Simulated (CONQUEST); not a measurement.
# A series of single points on Pd

System: Pd (Fm-3m, 2 atoms in the cell).
Method: Kohn-Sham DFT of a periodic cell, PBE, PseudoDojo NC PBE, no spin polarisation (CONQUEST 1.3).

The 7 runs differ only in the geometry, by an even scaling of the cell at fixed fractional positions. The structure derives from an entry of the Crystallography Open Database.

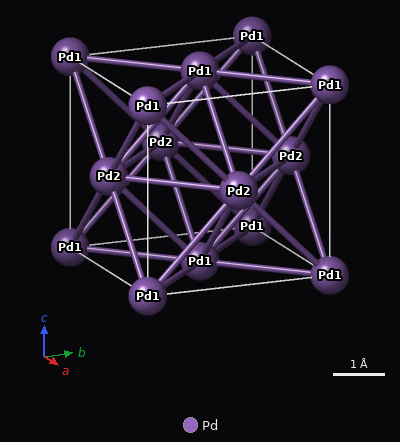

Figure 1. The structure of run 4 (ball-and-stick view of the cell 2 times as large as that of the calculation, set on its symmetry axes, seen slightly off an axis; atoms are numbered from 1 in the order of the input).

**Input of run 4**
```
IO.Title Pd
IO.Coordinates coords.dat
IO.FractionalAtomicCoords T
IO.Iprint 2
IO.Iprint_init 1
General.NumberOfSpecies 1
General.PseudopotentialType hamann
AtomMove.TypeOfRun static
AtomMove.FullStress T
Grid.PointsAlongX 32
Grid.PointsAlongY 32
Grid.PointsAlongZ 40
DM.SolutionMethod diagon
Diag.MPMesh T
Diag.GammaCentred T
Diag.MPMeshX 10
Diag.MPMeshY 10
Diag.MPMeshZ 7
Diag.kT 0.00183747
minE.SCTolerance 1e-6
SC.MaxIters 100
IO.AtomChargeOutput T
%block ChemicalSpeciesLabel
1 106.420 Pd
%endblock
```

Command:
```bash
OMP_NUM_THREADS=1 Conquest
```

Lattice vectors (Å) and fractional positions of run 4:
```
   2.752767    0.000000    0.000000
   0.000000    2.752767    0.000000
   0.000000    0.000000    3.893000
Pd  0.000000  0.000000  0.000000
Pd  0.500000  0.500000  0.500000
```

Run 5 has the same physical settings and fractional positions; its lattice vectors (Å) are:
```
   2.770997    0.000000    0.000000
   0.000000    2.770997    0.000000
   0.000000    0.000000    3.918782
```

**Results, with one run withheld**

```tsv
run	volume per atom (Å³)	free energy per atom, from the lowest run given (meV)	pressure (GPa)
1	13.865	109.38	24.58
2	14.160	69.56	18.90
3	14.455	39.51	13.77
4	14.750	18.50	9.17
5	15.045	?	?
6	15.340	0.00	1.42
7	15.635	0.20	−1.53
```

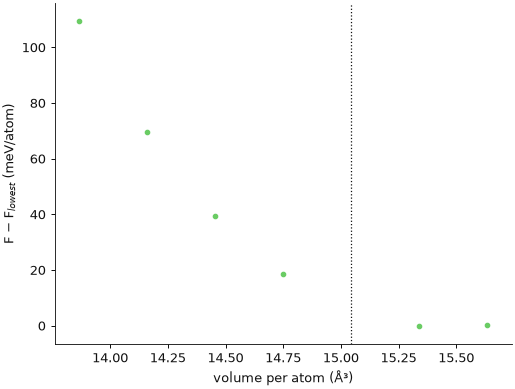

Figure 2. Free energy per atom of the runs given; the dotted line marks run 5.

Fit the runs given and predict run 5.

A cubic polynomial in V^(−2/3) (the Birch–Murnaghan form), fitted to the 6 runs given, misses them by at most 0.15 meV per atom. With x = V^(−2/3) − 0.16680 Å⁻², it reads F = 22.882 + 8363.2 x + 7.5753e+05 x² + 2.7971e+06 x³ (meV per atom). At run 5 it gives 5.71 meV per atom, and the run itself gives 5.61. The slope of the fit gives a pressure −dF/dV of 5.02 GPa there, and the run prints 4.94 GPa. The two needn't agree exactly: the fit is approximate, and the printed stress is taken on a finite basis. The fit has its minimum at 15.465 Å³ per atom, where V d²F/dV² gives 170 GPa: the bulk modulus at this level, since symmetry fixes the shape and the positions.

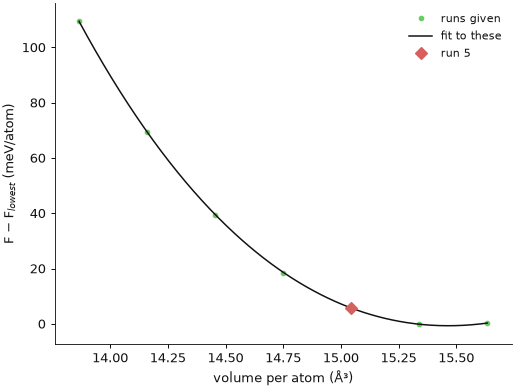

Figure 3. The fit and the withheld run.

**Some lines of the output (run 5)**
```
[...]
          DFT Total Energy                 :      -270.961942392007700 Ha
          Free Energy (E-TS)               :      -270.993392130023778 Ha
          DFT Total Energy                 :      -270.989640375946294 Ha
          Free Energy (E-TS)               :      -270.992358695361247 Ha
          DFT Total Energy                 :      -270.991014590303621 Ha
          Free Energy (E-TS)               :      -270.992329776052884 Ha
          DFT Total Energy                 :      -270.991014243547397 Ha
          Free Energy (E-TS)               :      -270.992329562145073 Ha
          DFT Total Energy                 :      -270.991013979893637 Ha
          Free Energy (E-TS)               :      -270.992329477393355 Ha
          DFT Total Energy                 :      -270.991013935780416 Ha
      | Free Energy as E-TS      =      -270.992329477393355 Ha
      |* DFT total energy        =      -270.991013935780416 Ha
    force: Average pressure:      4.93990804 GPa
```

Notes: With a small basis of atomic orbitals these values can differ much from converged plane-wave results.

Cost: 7 timed runs behind this (PBE equation of state) took 73 to 89 s of wall time each (median 78 s), on one thread of AMD EPYC 9B14 (Zen 4). The hosts were shared, so the times are rough.
